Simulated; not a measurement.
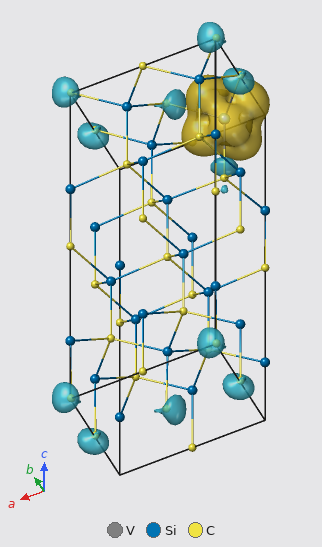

Figure. VSi$_{15}$C$_{16}$ (cell with a defect). Isosurfaces of the spin density at +0.015 (yellow) and −0.015 e/Å³ (cyan), seen at an oblique angle. Sticks mark near contacts.

Spin-polarised.

Theory: DFT PBE, scalar-relativistic, plane waves, PAW.

In a PAW calculation such maps are meaningful between the atoms, not at the nuclei.

```cif
data_structure
_symmetry_space_group_name_H-M 'P 1'
_symmetry_Int_Tables_number 1
_cell_length_a 6.1882
_cell_length_b 6.1882
_cell_length_c 10.1293
_cell_angle_alpha 90.000
_cell_angle_beta 90.000
_cell_angle_gamma 120.000
_cell_volume 335.93
loop_
_atom_site_label
_atom_site_type_symbol
_atom_site_fract_x
_atom_site_fract_y
_atom_site_fract_z
_atom_site_occupancy
V1 V 0.16667 0.33333 0.93393 1
Si1 Si 0.16777 0.83389 0.93779 1
Si2 Si 0.66611 0.33223 0.93779 1
Si3 Si 0.66611 0.83389 0.93779 1
Si4 Si 0.33354 0.16646 0.43826 1
Si5 Si 0.33354 0.66708 0.43826 1
Si6 Si 0.83292 0.16646 0.43826 1
Si7 Si 0.83333 0.66667 0.43785 1
Si8 Si 0.50154 0.50077 0.68677 1
Si9 Si 0.50000 0.00000 0.68811 1
Si10 Si 0.99923 0.50077 0.68677 1
Si11 Si 0.99923 0.99846 0.68677 1
Si12 Si 0.50022 0.50011 0.18974 1
Si13 Si 0.50000 0.00000 0.18815 1
Si14 Si 0.99989 0.50011 0.18974 1
Si15 Si 0.99989 0.99978 0.18974 1
C1 C 0.16667 0.33333 0.74039 1
C2 C 0.16631 0.83315 0.74961 1
C3 C 0.66685 0.33369 0.74961 1
C4 C 0.66685 0.83315 0.74961 1
C5 C 0.33363 0.16637 0.25029 1
C6 C 0.33363 0.66726 0.25029 1
C7 C 0.83274 0.16637 0.25029 1
C8 C 0.83333 0.66667 0.25135 1
C9 C 0.99949 0.99898 0.49960 1
C10 C 0.99949 0.50051 0.49960 1
C11 C 0.50000 0.00000 0.50102 1
C12 C 0.50102 0.50051 0.49960 1
C13 C 0.99596 0.99193 0.00360 1
C14 C 0.99596 0.50404 0.00360 1
C15 C 0.50000 0.00000 0.00024 1
C16 C 0.50807 0.50404 0.00360 1
```

Describe the spin distribution.

The largest spin moments sit on V: +0.7 μB in one cell of 32 atoms: a single local moment. The cell of the calculation (32 atoms) carries 1.0 μB of net spin moment.
